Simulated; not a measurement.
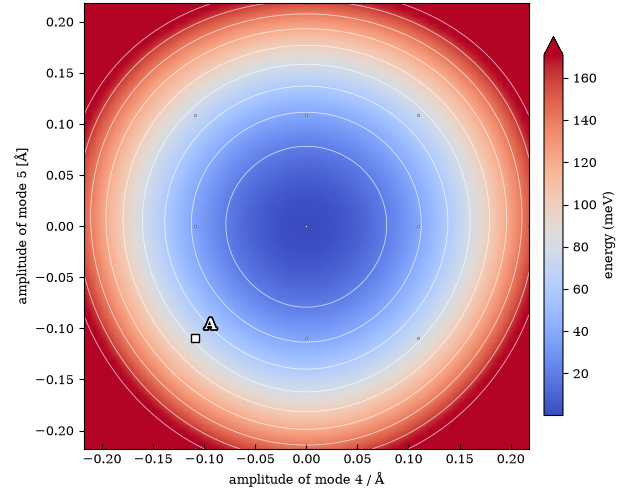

BaAlSiH (P3m1, No. 156; 4 atoms in the cell). 
- The energy is mapped over two normal modes frozen in (zone-centre modes of the 4-atom cell of this scan).
- The first coordinate is: amplitude of mode 4 (149 cm⁻¹), largest displacement; the second: amplitude of mode 5 (149 cm⁻¹), largest displacement.
- Nothing is relaxed (the cell and all other modes fixed).
- Grid: 5 × 5 points; 15 points were computed and 10 follow by symmetry.
- Points are written as (first, second).
- Energies are in meV per cell, from the lowest grid point.
- Method: DFT LDA, scalar-relativistic, plane waves, PAW. Settings: cutoff 520 eV, k-mesh 9×9×6 in the order of the run's cell vectors, gaussian smearing 0.05 eV, no spin polarisation.

In the figure: a smooth colour map with a few white contour lines, dots at the grid points, one colour for all values above the top of the scale, the point A. Between grid points the surface is interpolated.

### Is A at rest? If not, where is it pushed?

A, at (−0.109 Å, −0.109 Å), is not a stationary point. The computed force is 730 meV for each Å towards larger values of the first coordinate and 690 meV for each Å towards larger values of the second coordinate.

Run time: the run behind this (4 atoms in its input) needed 18 min on one thread of Intel Xeon at 2.5 GHz (Skylake/Cascade Lake). Command: `dft run input.yaml --threads 1 --pin off --max-ram 2048MiB --backend cpu --events-out ev --progress --plain --runs-dir out`. The host was shared with other jobs. The program was a development build.
